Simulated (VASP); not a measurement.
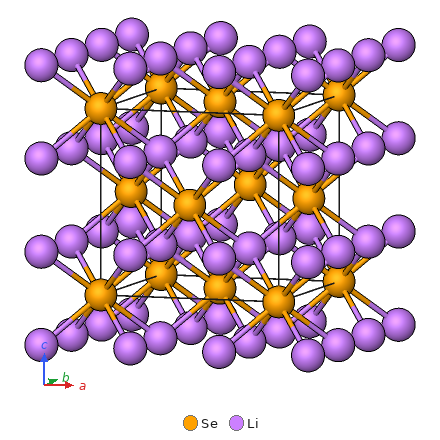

The compound is Li₂Se (space group Fm-3m, No. 225), taken as the end point of a relaxation with VASP Kohn-Sham DFT of a periodic cell, vdW-DF2, VASP PAW PBE potentials, recommended in VASP.

Bonds are taken as Li–Se below 3 Å. Simplification: prune 0- and 1-connected atoms, fold 2-connected ones into links.

### What kind of net remains, and which atoms are its nodes?

A binodal (4,8)-connected, three-periodic net: Li is a 4-connected node; Se is an 8-connected node, in the ratio 2:1.

### Name the underlying net.

It is the flu net, known from fluorite.

### Is the net interpenetrated?

It is a single net, without interpenetration.

### How many nodes does the smallest cycle have?

Four.

### Give the first eight terms of the coordination sequence (nodes one, two, three … edges away).

Li: 4, 22, 24, 82, 64, 182, 124, 322; Se: 8, 12, 48, 42, 128, 92, 248, 162.

The simplified net, drawn on the atoms' positions. Nodes are coloured by element. Edges to nodes outside the piece are drawn as stubs.

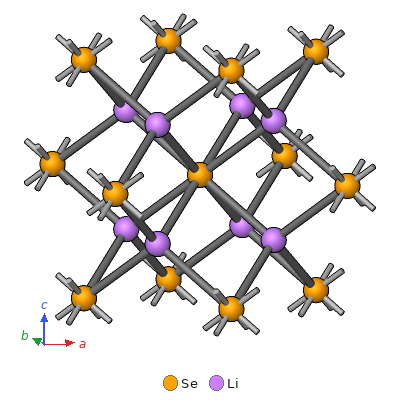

Cost: the vdW-DF2 cell relaxation behind this (3 atoms in its input) took 2 min of wall time on one MPI rank of AMD EPYC 9R45 (Zen 5). The command was `mpirun -np 1 vasp_std > vasp.out`. The host was shared, so the time is rough.
